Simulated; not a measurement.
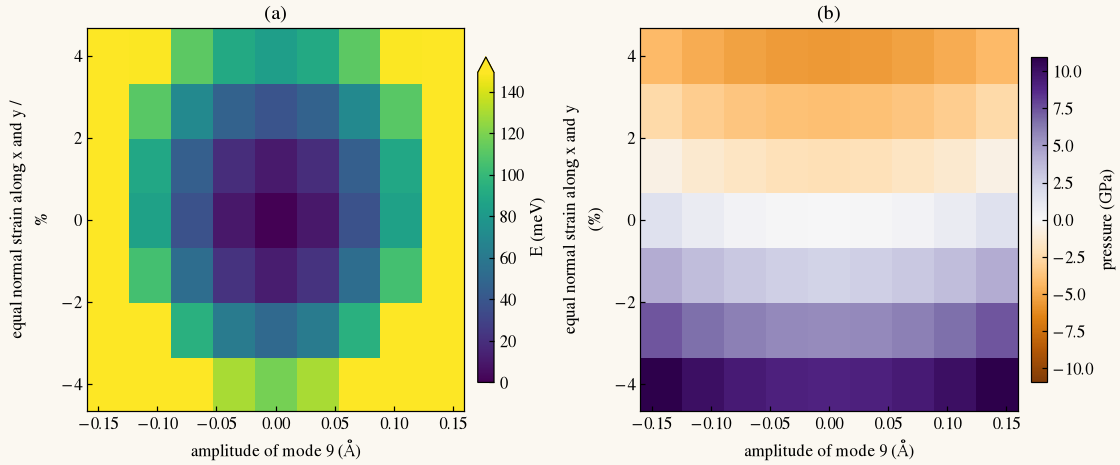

Al₂Cu (P4/mmm, No. 123; 3 atoms in the cell). The energy is mapped over a normal mode and a strain (zone-centre modes of the 3-atom cell of this scan) (x along [1 0 0], y along [0 1 0], z along [0 0 1] of the conventional cell). The first coordinate is: amplitude of mode 9 (339 cm⁻¹), largest displacement in the unstrained cell; the second: equal normal strain along x and y. Nothing is relaxed (the pattern is fixed in fractional coordinates). Grid: 9 × 7 points; 35 points were computed and 28 follow by symmetry. Points are written as (first, second). All energies are given in meV per cell relative to the lowest grid point. Level of theory: DFT PBE, scalar-relativistic, plane waves, PAW. Settings: cutoff 520 eV, k-mesh 10×10×14 in the order of the run's cell vectors, gaussian smearing 0.15 eV, no spin polarisation.

Panel (a) is the energy and panel (b) the computed pressure on the same grid.

In the figure: one coloured cell a grid point, one colour for all values above the top of the scale.

How does the pressure vary over the map, and what is it at the lowest grid point?

Answer. It runs from −5.6 GPa at (0.000 Å, 4.00 %) to 10.9 GPa at (−0.142 Å, −4.00 %). At the lowest grid point, (0.000 Å, 0.00 %), it is 0.0 GPa.

```
second ↓, first →  −0.142  −0.106  −0.071  −0.035  0.000  0.035  0.071  0.106  0.142
             4.00    −4.2    −4.8    −5.3    −5.5   −5.6   −5.5   −5.3   −4.8   −4.2
             2.67    −2.6    −3.2    −3.7    −3.9   −4.0   −3.9   −3.7   −3.2   −2.6
             1.33    −0.6    −1.3    −1.8    −2.1   −2.2   −2.1   −1.8   −1.3   −0.6
             0.00     1.7     0.9     0.4     0.1    0.0    0.1    0.4    0.9    1.7
            −1.33     4.3     3.5     3.0     2.7    2.6    2.7    3.0    3.5    4.3
            −2.67     7.4     6.6     6.0     5.7    5.6    5.7    6.0    6.6    7.4
            −4.00    10.9    10.1     9.5     9.1    9.0    9.1    9.5   10.1   10.9
```

PAW datasets: the set soft_1.

Cost: the run behind this (3 atoms in its input) took 18 min of wall time on 2 threads of Arm Neoverse N1. Command: `dft run input.yaml --threads 2 --pin off --max-ram 4096MiB --backend cpu --events-out ev --progress --plain --runs-dir out`. The host was shared, and the program was a development build.
